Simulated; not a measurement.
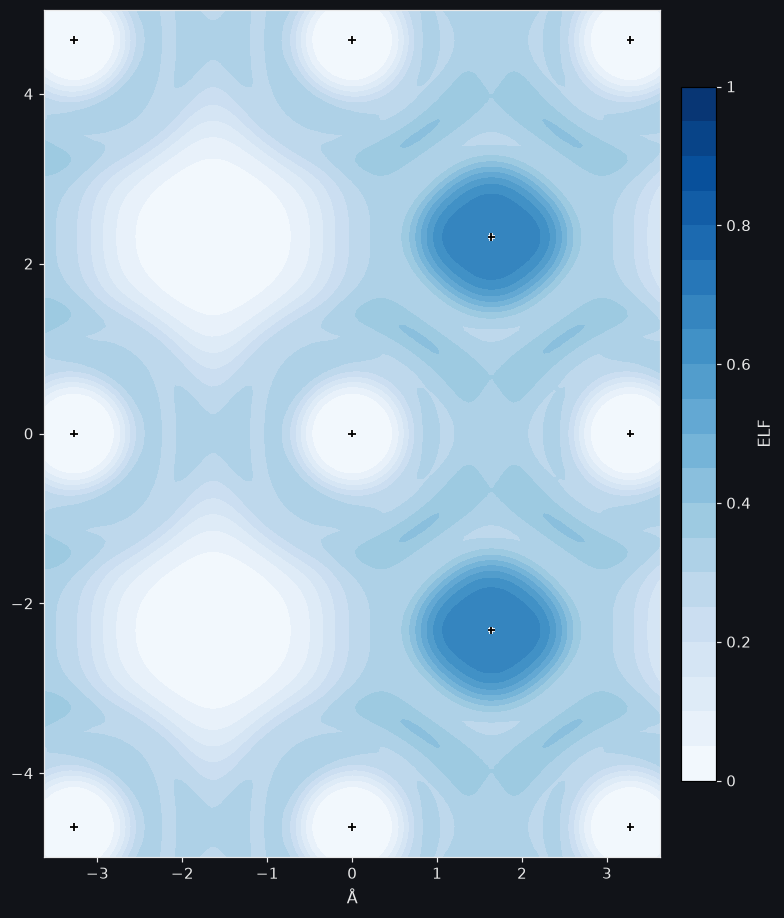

The ELF on a plane through atoms (crosses mark nuclei in the plane).

All numbers below come from an electronic-structure code, DFT PBE, scalar-relativistic, plane waves, PAW.

Candidates:
A. YbS (slab), a = 3.95 Å, b = 5.58 Å, c = 22.89 Å, α = 90.00°, β = 90.00°, γ = 90.00°. Built by placing these elements on a known structure type; computed without spin polarisation; no Hubbard U on the f states and no spin–orbit coupling.
B. Sn₂Pt, a = 6.55 Å, b = 6.55 Å, c = 6.55 Å, α = 90.00°, β = 90.00°, γ = 90.00°. Space group Fm-3m.

Which system is this?

Answer. Candidate B: Sn₂Pt on the (110) plane of the conventional cell, which holds Sn and Pt. Sn–Pt (2.84 Å): the ELF is about 0.40 at the midpoint.

Time and hardware: of two timed runs behind this, the shorter needed 13 s of wall time and the longer 7.8 min, on 2 to 4 threads of Arm Neoverse V1. Shared hosts; development build.
